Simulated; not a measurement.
TaO₂: geometry relaxation (part 2 of 2)

Continued. System: TaO₂ (P4₂/mnm, 6 atoms in the cell). Method: DFT PBE, scalar-relativistic, plane waves, PAW, no spin polarisation; cutoff 420 eV, 8×8×12 k-mesh, Gaussian smearing of 0.1 eV. The structure derives from a Materials Project entry. It belongs to a series of runs on one base structure; here: volume × 0.97, shape and atoms relaxed.

Geometry of the input (Å; fractional positions):
```
4.9455  0.0000  0.0000
0.0000  4.9455  0.0000
0.0000  0.0000  2.8485
Ta 0.0000  0.0000  0.5000
Ta 0.5000  0.5000  0.0000
O  0.7138  0.2862  0.5000
O  0.2862  0.7138  0.5000
O  0.2138  0.2138  0.0000
O  0.7862  0.7862  0.0000
```

**Output, continued**
```
--- Per-component energies (eV) ---
  E_band       = -326.094803
  E_kinetic    = 1436.709990
  E_local      = -2822.423078  (includes V_loc(G=0)·N_el)
  E_nonlocal   = 221.064168
  E_hartree    = 996.808978
  E_xc         = -731.960582
  E_vxc        = -784.572063  (∫ρ·V_xc dr)
  E_paw        = -17427.134996  (= ΣΔE_a)
  E_vpaw       = -370.501939  (= ΣTr[D̂ρ^β])
  E_aug_tail   = 0.010277  (compensation charges beyond the density's cutoff)
  E_ewald      = -3812.769732
  E_smearing   = -0.016015  (= −TS)
  E_closure    = 0.000000  (closes the sum)
  Σ components = -22139.710988   (vs F -22139.710988, Δ=0.00e0)
--- Forces (eV/Å), atoms counted from 1 ---
  atom   1  Ta     0.00000000     0.00000000     0.00000000
  atom   2  Ta     0.00000000    -0.00000000     0.00000000
  atom   3  O     -0.00023547     0.00023547     0.00000000
  atom   4  O      0.00023547    -0.00023547     0.00000000
  atom   5  O     -0.00023547    -0.00023547     0.00000000
  atom   6  O      0.00023547     0.00023547    -0.00000000
  max |Σ_I F_I| component: 2.82e-18 eV/Å
--- Stress (GPa, compression-positive) ---
        8.266142      -0.000000      -0.000000
       -0.000000       8.266142       0.000000
       -0.000000       0.000000       8.274575
  P = ⅓ Tr σ = 8.2690 GPa (82.690 kbar)
--- Band table (eV; the first three rows and the last of 105) ---
  k-point 0: bands = ["-55.6756", "-55.6700", "-22.5169", "-22.5169", "-22.1977", "-22.1977", "-21.8017", "-21.7703", "-7.4071", "-6.5149", "-5.4505", "-5.4505", "4.4222", "4.9215", "5.6111", "7.7607", "7.7607", "8.2420", "8.2420", "9.4610", "9.8921", "9.8921", "10.1785", "10.6775", "12.1397", "12.5341", "14.4173", "15.7634", "15.7634", "16.9626", "18.1354"]
  k-point 1: bands = ["-55.6717", "-55.6662", "-22.5080", "-22.5080", "-22.1867", "-22.1867", "-21.8719", "-21.8425", "-7.3202", "-6.4550", "-5.4913", "-5.4913", "4.5886", "5.0445", "5.7012", "7.3747", "7.3747", "8.5912", "8.5912", "9.1091", "9.7951", "9.7951", "9.8161", "10.6500", "12.4427", "12.8070", "14.3992", "15.5973", "15.5973", "17.2930", "18.1307"]
  k-point 2: bands = ["-55.6608", "-55.6560", "-22.4838", "-22.4838", "-22.1561", "-22.1561", "-22.0598", "-22.0352", "-7.0809", "-6.2960", "-5.6043", "-5.6043", "5.0412", "5.3694", "5.9670", "6.9048", "6.9048", "8.3290", "8.9630", "8.9630", "9.0073", "9.4838", "9.4838", "10.5375", "13.1854", "13.5302", "14.3772", "15.3241", "15.3241", "17.8441", "18.1118"]
  k-point 104: bands = ["-55.6149", "-55.6149", "-22.7713", "-22.7713", "-22.3900", "-22.3900", "-22.0227", "-22.0227", "-6.1403", "-6.1403", "-5.8071", "-5.8071", "6.0343", "6.0343", "6.1442", "6.1442", "7.0418", "7.0418", "7.2821", "7.2821", "9.2088", "9.2088", "9.9968", "9.9968", "14.6294", "14.6294", "15.0992", "15.0992", "18.2952", "18.2952", "20.2252"]
--- Relaxed structure (4 steps of the walk, 4 accepted, 1 SCFs on fresh bases) ---
  F+E_penalty+E_count = -22139.71098835 eV   max|allowed force component| = 2.355e-4 eV/Å   (the final SCF, on the basis selected at the relaxed cell)
  cell:  # Å, volume = 69.6697 Å³
    - [4.949746275123588, 5.497557253501288e-34, 8.911829653044193e-33]
    - [5.497557253501288e-34, 4.949746275123588, 5.497557253501288e-34]
    - [5.132983786100096e-33, 3.1664510368799293e-34, 2.8436641105014804]
  atoms:
    - { symbol: Ta, position: [-1.4615217926560155e-20, 7.307608963280092e-21, 0.5] }
    - { symbol: Ta, position: [0.49999999999999994, 0.49999999999999994, -6.193501948302677e-36] }
    - { symbol: O, position: [0.7145998428516384, 0.28540015714836126, 0.5] }
    - { symbol: O, position: [0.28540015714836126, 0.7145998428516384, 0.5] }
    - { symbol: O, position: [0.21459984285163858, 0.21459984285163858, -3.2264190388169343e-34] }
    - { symbol: O, position: [0.7854001571483613, 0.7854001571483613, 3.2389779889086623e-34] }
```

**Trajectory as extended XYZ (Å, eV, eV/Å), 5 frames, from step=1 to step=5**
```
6
Lattice="4.9455 0.0000 0.0000 0.0000 4.9455 0.0000 0.0000 0.0000 2.8485" Properties=species:S:1:pos:R:3:forces:R:3 step=1 energy=-22139.71021 pressure_GPa=8.38
Ta    0.0000    0.0000    1.4243    0.0000   0.0000   0.0000
Ta    2.4728    2.4728    0.0000    0.0000   0.0000   0.0000
O     3.5302    1.4153    1.4243    0.0491  -0.0491   0.0000
O     1.4153    3.5302    1.4243   -0.0491   0.0491   0.0000
O     1.0574    1.0574    0.0000    0.0491   0.0491   0.0000
O     3.8881    3.8881    0.0000   -0.0491  -0.0491   0.0000
6
Lattice="4.9489 0.0000 0.0000 0.0000 4.9489 0.0000 0.0000 0.0000 2.8447" Properties=species:S:1:pos:R:3:forces:R:3 step=2 energy=-22139.71072 pressure_GPa=8.32
Ta    0.0000    0.0000    1.4223    0.0000   0.0000   0.0000
Ta    2.4744    2.4744    0.0000    0.0000   0.0000   0.0000
O     3.5345    1.4144    1.4223    0.0307  -0.0307   0.0000
O     1.4144    3.5345    1.4223   -0.0307   0.0307   0.0000
O     1.0601    1.0601    0.0000    0.0307   0.0307   0.0000
O     3.8888    3.8888    0.0000   -0.0307  -0.0307   0.0000
6
Lattice="4.9478 0.0000 0.0000 0.0000 4.9478 0.0000 0.0000 0.0000 2.8459" Properties=species:S:1:pos:R:3:forces:R:3 step=3 energy=-22139.71084 pressure_GPa=8.26
Ta    0.0000    0.0000    1.4230    0.0000   0.0000   0.0000
Ta    2.4739    2.4739    0.0000    0.0000   0.0000   0.0000
O     3.5361    1.4117    1.4230   -0.0168   0.0168   0.0000
O     1.4117    3.5361    1.4230    0.0168  -0.0168   0.0000
O     1.0622    1.0622    0.0000   -0.0168  -0.0168   0.0000
O     3.8856    3.8856    0.0000    0.0168   0.0168   0.0000
6
Lattice="4.9497 0.0000 0.0000 0.0000 4.9497 0.0000 0.0000 0.0000 2.8437" Properties=species:S:1:pos:R:3:forces:R:3 step=4 energy=-22139.71094 pressure_GPa=8.27
Ta    0.0000    0.0000    1.4218    0.0000   0.0000   0.0000
Ta    2.4749    2.4749    0.0000    0.0000   0.0000   0.0000
O     3.5371    1.4127    1.4218   -0.0003   0.0003   0.0000
O     1.4127    3.5371    1.4218    0.0003  -0.0003   0.0000
O     1.0622    1.0622    0.0000   -0.0003  -0.0003   0.0000
O     3.8875    3.8875    0.0000    0.0003   0.0003   0.0000
6
Lattice="4.9497 0.0000 0.0000 0.0000 4.9497 0.0000 0.0000 0.0000 2.8437" Properties=species:S:1:pos:R:3:forces:R:3 step=5 energy=-22139.71099 pressure_GPa=8.27
Ta    0.0000    0.0000    1.4218    0.0000   0.0000   0.0000
Ta    2.4749    2.4749    0.0000    0.0000   0.0000   0.0000
O     3.5371    1.4127    1.4218   -0.0002   0.0002   0.0000
O     1.4127    3.5371    1.4218    0.0002  -0.0002   0.0000
O     1.0622    1.0622    0.0000   -0.0002  -0.0002   0.0000
O     3.8875    3.8875    0.0000    0.0002   0.0002   0.0000
```

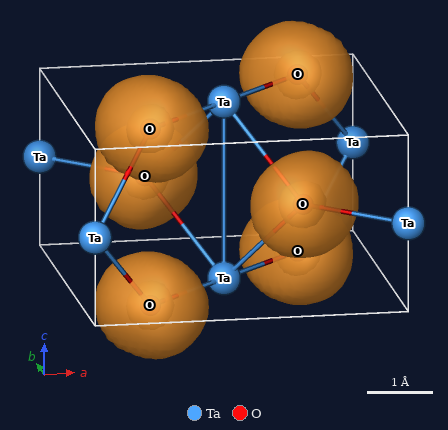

Isosurface of the electron localisation function at 0.7 (orange), seen slightly off an axis. Core shells and regions of very low density are left out. Sticks mark near contacts. The outline is the cell set on symmetry axes. Values along some short contacts: Ta–O (2.00 Å): the ELF peaks at about 0.85 in the valence shell of O, 0.6 Å from its nucleus, and drops to about 0.20 between the two atoms; no shared pair; the contact is polar. Ta–Ta (2.84 Å): the ELF is about 0.35 at the midpoint; no localised pair between them. The fields are those of the smooth PAW valence density.

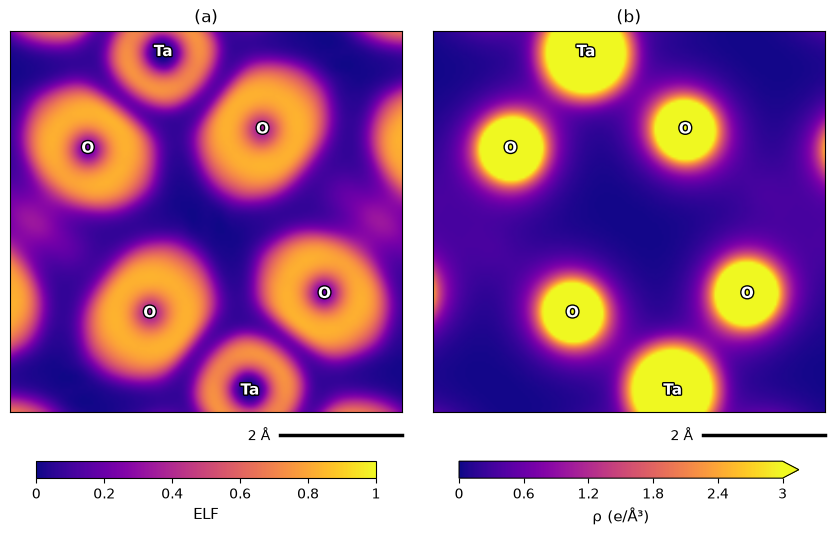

(a) electron localisation function; (b) valence electron density on the (111) plane of the conventional cell. The section cuts through Ta and O sites. Ta–O (2.00 Å): ρ is about 0.86 e/Å³ halfway; the ELF peaks at about 0.85 in the valence shell of O, 0.6 Å from its nucleus, and drops to about 0.20 between the two atoms; a polar contact without a shared pair, in a metal. Ta–O (2.07 Å): ρ at the midpoint is about 0.7 e/Å³; the ELF peaks at about 0.80 in the valence shell of O, 0.6 Å from its nucleus, and drops to about 0.15 between the two atoms; no shared pair; the contact is polar. Away from the nuclei the density in this plane falls to 0.03 e/Å³ at its lowest. The strong features right at Ta lie inside the PAW spheres (semicore, d or f shells) and say nothing about bonding.

**Results in brief**

- outcome: converged
- space group (tolerance 0.01 Å): P4₂/mnm (136)
- electrons treated: 50
- free energy: −22139.7110 eV
- Fermi energy: 13.962 eV
- gap on the k-point mesh: none (metallic)
- pressure: 8.27 GPa
- final volume: 69.67 Å³
- largest force (length of the vector) at the end: under 0.001 eV/Å
- final cell: a = 4.950 Å, b = 4.950 Å, c = 2.844 Å, α = 90.00°, β = 90.00°, γ = 90.00°
- wall time: 70 s
- peak memory: 0.46 GiB

**Notes**

Spin–orbit coupling is left out, which matters for Ta. The cell is under a pressure of 8.3 GPa at this level, so it is not at its volume of zero pressure.

Hardware used: one thread of Arm Neoverse V1. The host was shared, and the program was a development build.
